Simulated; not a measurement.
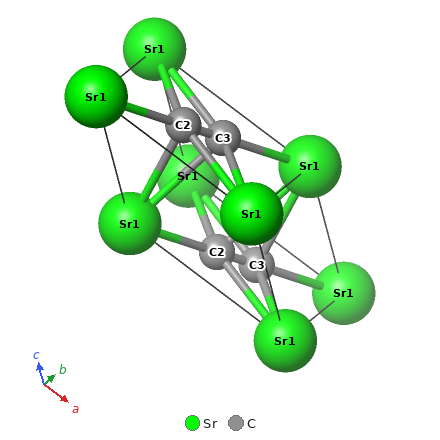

The system is SrC₂ (I4/mmm, No. 139; 3 atoms in the cell); the picture shows the reference structure. The energy is mapped over the lattice constants a and c of the conventional cell. First axis: lattice constant a (and b). Second axis: lattice constant c. Nothing is relaxed (fractional coordinates fixed). The grid has 7 × 7 points. Energies: meV/atom, counted from the lowest grid point. Method: DFT PBE, scalar-relativistic, plane waves, PAW. Settings: cutoff 520 eV, k-mesh 10×10×10, gaussian smearing 0.05 eV, no spin polarisation.

Its coordinates:

```yaml
crystal:
  lattice:
    - [-2.06172, 2.06172, 3.40267]
    - [2.06172, -2.06172, 3.40267]
    - [2.06172, 2.06172, -3.40267]
  atoms:
    - { symbol: Sr, position: [0.00000, 0.00000, 0.00000] }
    - { symbol: C, position: [0.40735, 0.40735, 0.00000] }
    - { symbol: C, position: [0.59265, 0.59265, 0.00000] }
```

Range: lattice constant a (and b) from 4.000 to 4.247 Å; lattice constant c from 5.989 to 7.622 Å.

> What landscape does the calculation give?

The lowest grid point is at lattice constant a (and b) = 4.123 Å, lattice constant c = 6.805 Å. The highest grid point, lattice constant a (and b) = 4.000 Å, lattice constant c = 5.989 Å, lies 593 meV/atom above the lowest. The gap on the k-mesh is 1.7 eV at the lowest point and runs from 1.1 to 2.0 eV over the map.

```
lattice constant c ↓, lattice constant a (and b) →  4.000  4.041  4.082  4.123  4.165  4.206  4.247
                                             7.622    281    276    275    277    281    288    297
                                             7.350    145    139    137    138    141    147    155
                                             7.078     49     42     39     39     41     46     52
                                             6.805     13      6      1      0      1      5     10
                                             6.533     65     57     52     49     50     52     57
                                             6.261    242    233    227    224    223    225    228
                                             5.989    593    583    576    572    571    572    574
```

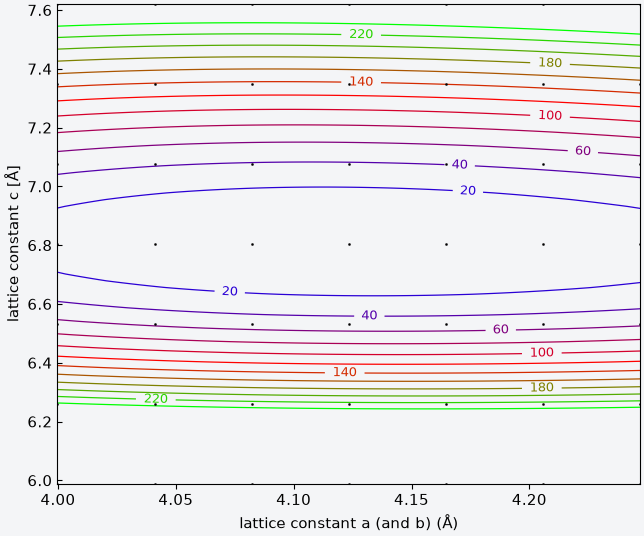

Drawn: contour lines labelled in meV/atom (none above 240), dots at the grid points. Between grid points the surface is interpolated.

The whole map (49 points run) took 4.4 min on 1 thread of Arm Neoverse V2, with other jobs on the host.
